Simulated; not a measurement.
## A series of single points on CoPtO₂

System: CoPtO₂ (R-3m, 4 atoms in the cell).
Method: Kohn-Sham DFT of a periodic cell, LDA, all-electron LAPW, scalar-relativistic, spin-polarised.

The 7 runs differ only in the geometry, by an even scaling of the cell at fixed fractional positions. The structure derives from a Materials Project entry.

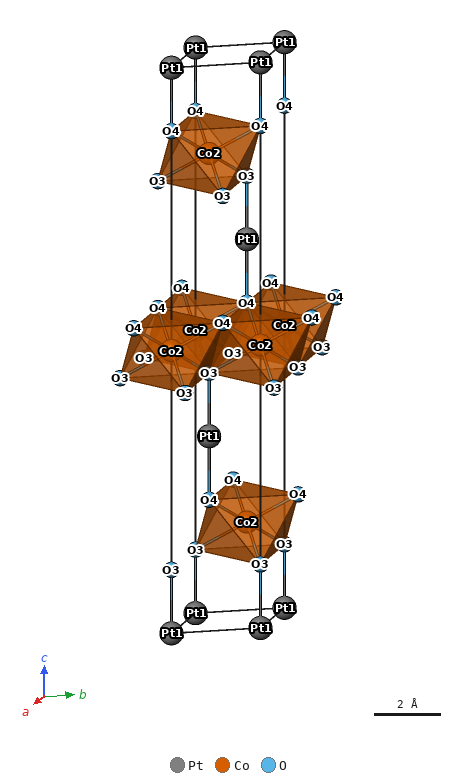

Figure 1. The structure of run 4 (polyhedral view of the cell 3 times as large as that of the calculation, set on its symmetry axes, seen slightly off an axis; polyhedra are completed across the faces of the cell; atoms are numbered from 1 in the order of the input). An atom can appear more than once, as a periodic image.

**Input of run 4**
```yaml
crystal:
  lattice:
    - [1.4122699173, 0.8153744169, 5.9393891094]
    - [-1.4122699173, 0.8153744169, 5.9393891094]
    - [0.0, -1.6307488338, 5.9393891094]
  atoms:
    - { symbol: Pt, position: [0.0, 0.0, 0.0] }
    - { symbol: Co, position: [0.5, 0.5, 0.5], spin: 2.0 }
    - { symbol: O, position: [0.11224403, 0.11224403, 0.11224403] }
    - { symbol: O, position: [0.88775597, 0.88775597, 0.88775597] }
kpoints:
  mp_grid: { grid: [11, 11, 11] }
scf:
  occupations: { method: fermi_dirac, width: 0.05 }
hamiltonian:
  xc: lda
  pseudopotentials: { kind: all_electron, lapw: { basis_error: 0.002 } }
magnetization:
  spin_polarized: true
output:
  forces: true
  stress: true
  eigenvalues: true
```

Command:
```bash
dft run input.yaml --threads 4 --pin off --max-ram 12288MiB --backend cpu --events-out ev --progress --plain --runs-dir out
```

Run 5 differs from it as follows:
```diff
-    - [1.4122699173, 0.8153744169, 5.9393891094]
-    - [-1.4122699173, 0.8153744169, 5.9393891094]
-    - [0.0, -1.6307488338, 5.9393891094]
+    - [1.4216229708, 0.8207744048, 5.9787239584]
+    - [-1.4216229708, 0.8207744048, 5.9787239584]
+    - [0.0, -1.6415488097, 5.9787239584]
```

**Results, with one run withheld**

| run | volume per atom (Å³) | free energy per atom, from the lowest run given (meV) | pressure (GPa) |
| --- | --- | --- | --- |
| 1 | 9.644 | 2.47 | 5.28 |
| 2 | 9.849 | 0.00 | −1.28 |
| 3 | 10.054 | 5.45 | −7.09 |
| 4 | 10.259 | 17.90 | −12.23 |
| 5 | 10.464 | ? | ? |
| 6 | 10.669 | 60.60 | −20.77 |
| 7 | 10.875 | 89.51 | −24.30 |

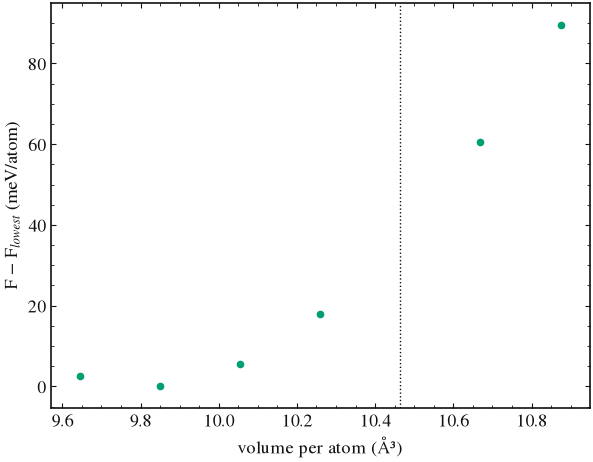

Figure 2. Free energy per atom of the runs given; the dotted line marks run 5.

Fit the runs given and predict run 5.

A cubic polynomial in V^(−2/3) (the Birch–Murnaghan form), fitted to the 6 runs given, misses them by at most 0.02 meV per atom. With x = V^(−2/3) − 0.21248 Å⁻², it reads F = 14.344 − 4987.2 x + 4.2129e+05 x² + 1.1386e+06 x³ (meV per atom). At run 5 it gives 36.54 meV per atom, and the run itself gives 36.54. The slope of the fit gives a pressure −dF/dV of −16.76 GPa there, and the run prints −16.76 GPa. The fit has its minimum at 9.807 Å³ per atom, where V d²F/dV² gives 305 GPa. Cell shape and fractional positions are held, so this is the stiffness under even scaling; the relaxed bulk modulus wasn't computed.

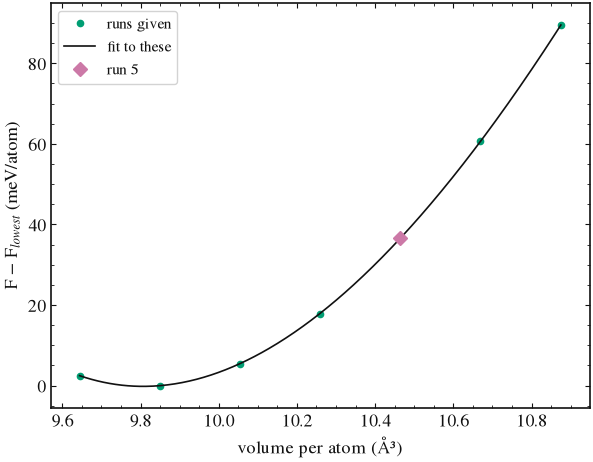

Figure 3. The fit and the withheld run.

**Output, shortened to warnings, some set-up lines, iterations and results (run 5)**
```
WARN: the starting moments were not kept: the SCF closed with an absolute magnetisation of 1.3e-6 μB, where they sum to 2 μB in size (1 site). That is at most 0.1 of that sum. Measured as dr2_m measures the in/out step, that magnetisation stands 1.5e-13 eV from none, at or under the dr2_threshold of 1.0e-7 eV: it is no larger than a step whose dr2_m would equal this threshold. The system may hold …
Basis set: ecut = 420.6111017136274 eV, 835 PW (Γ), FFT grids on a1−a3, a2−a3, a3, exchange–correlation at level 2
Symmetry: 12 space group operations
k-points: 146 of 1331
Initial density: superposition of atomic densities (chi_scale 0.1, normalization cell, long waves kept (reshape's long-wave potential 0.66 eV rms))
[...]
SCF iter   1: F=—  HF=-542607.824717 eV  |F-HF|=—  |Δ(HF+E_count)|=         —  Δρ=8.26e-2 (↑8.20e-2 ↓8.26e-2)  dr2=2.93e1  dr2_m=2.55e-1  M=1.022 μB ∫|m|=1.409 μB  β_m=0.30  …
SCF iter   2: F=—  HF=-542605.441307 eV  |F-HF|=—  |Δ(HF+E_count)|=    2.38e0  Δρ=5.76e-2 (↑5.76e-2 ↓5.14e-2)  dr2=5.53e-1  dr2_m=1.02e0  M=0.026 μB ∫|m|=0.234 μB  β_m=0.33  …
SCF iter   3: F=—  HF=-542605.129206 eV  |F-HF|=—  |Δ(HF+E_count)|=   3.12e-1  Δρ=4.16e-2 (↑2.96e-2 ↓4.16e-2)  dr2=1.63e0  dr2_m=3.88e-1  M=0.133 μB ∫|m|=0.279 μB  β_m=0.25  …
SCF iter   4: F=—  HF=-542605.101345 eV  |F-HF|=—  |Δ(HF+E_count)|=   2.79e-2  Δρ=2.43e-2 (↑2.43e-2 ↓2.00e-2)  dr2=5.68e-1  dr2_m=1.14e-1  M=0.064 μB ∫|m|=0.145 μB  β_m=0.37  …
SCF iter   5: F=—  HF=-542604.947641 eV  |F-HF|=—  |Δ(HF+E_count)|=         —  Δρ=6.04e-3 (↑6.04e-3 ↓3.51e-3)  dr2=1.58e-1  dr2_m=2.70e-3  M=-0.000 μB ∫|m|=0.019 μB  β_m=0.53 …
[... 7 lines ...]
SCF iter  13: F=—  HF=-542604.923135 eV  |F-HF|=—  |Δ(HF+E_count)|=   1.06e-7  Δρ=1.38e-5 (↑1.29e-5 ↓1.38e-5)  dr2=3.99e-7  dr2_m=8.07e-10  M=0.000 μB ∫|m|=0.000 μB  β_m=0.63 …
SCF iter  14: F=—  HF=-542604.923135 eV  |F-HF|=—  |Δ(HF+E_count)|=   9.91e-8  Δρ=4.97e-6 (↑4.97e-6 ↓4.67e-6)  dr2=5.26e-8  dr2_m=1.87e-10  M=-0.000 μB ∫|m|=0.000 μB  …
SCF iter  15: F=—  HF=-542604.923135 eV  |F-HF|=—  |Δ(HF+E_count)|=   5.94e-9  Δρ=1.60e-6 (↑1.51e-6 ↓1.60e-6)  dr2=1.16e-8  dr2_m=6.61e-12  M=-0.000 μB ∫|m|=0.000 μB  …
SCF iter  16: F=-542604.923135 eV  HF=-542604.923135 eV  |F-HF|=1.16e-9  |Δ(HF+E_count)|=   1.28e-9  Δρ=7.01e-7 (↑6.49e-7 ↓7.01e-7)  dr2=1.37e-9  dr2_m=1.24e-12  M=-0.000 μB …
SCF 1 converged in 16 iterations: F = -542604.923135 eV  dr2 = 1.37e-9
WARN: the starting moments were not kept: the SCF closed with an absolute magnetisation of 1.3e-6 μB, where they sum to 2 μB in size (1 site). That is at most 0.1 of that sum. Measured as dr2_m measures the in/out step, that magnetisation stands 1.5e-13 eV from none, at or under the dr2_threshold …
SCF converged after 16 iterations
Magnetization: -0.0000 μB (40.5000 up, 40.5000 down)
Absolute magnetization: 0.0000 μB (∫|ρ↑−ρ↓|)
Spin contamination: 0.0000 ħ² per cell (⟨S²⟩ above its minimum at these occupations)
Per-site moments (μB) at R_I (Å): [(-5.86816149450442e-7, 1.1203672309269286), (-1.0211698153739235e-8, 1.051729669700205), (-5.883251308347326e-8, 0.8581183644203337), (-5.883251308347326e-8, 0.8581183644203337)]
Free energy (F): -542604.923135 eV
Harris-Foulkes:  -542604.923135 eV  (|F-HF|=1.16e-9)
Internal energy: -542604.918025 eV  (E = F + TS)
E sigma→0 (E₀):  -542604.920580 eV
Entropy (-TS):   -0.005110 eV (-1.278 meV/atom)
Fermi energy:    17.821013 eV
--- Per-component energies (eV) ---
  E_band       = -8880.335915
  E_kinetic    = 610861.692074
  E_xc         = -11410.771287
  E_electrostatic = -1142055.838812  (all electrons and nuclei)
  E_smearing   = -0.005110  (= −TS)
  E_closure    = 0.000000  (closes the sum)
[...]
```

Warnings of the run: starting moments were lost or changed. Spin–orbit coupling is left out, which matters for Pt.

Time and hardware: 7 timed runs behind this (LDA single point; inputs of 4 atoms) took 1.7 to 2 min of wall time each (median 1.8 min), on 4 threads of Arm Neoverse V2. The hosts were shared, so the times are rough. The program was a development build.
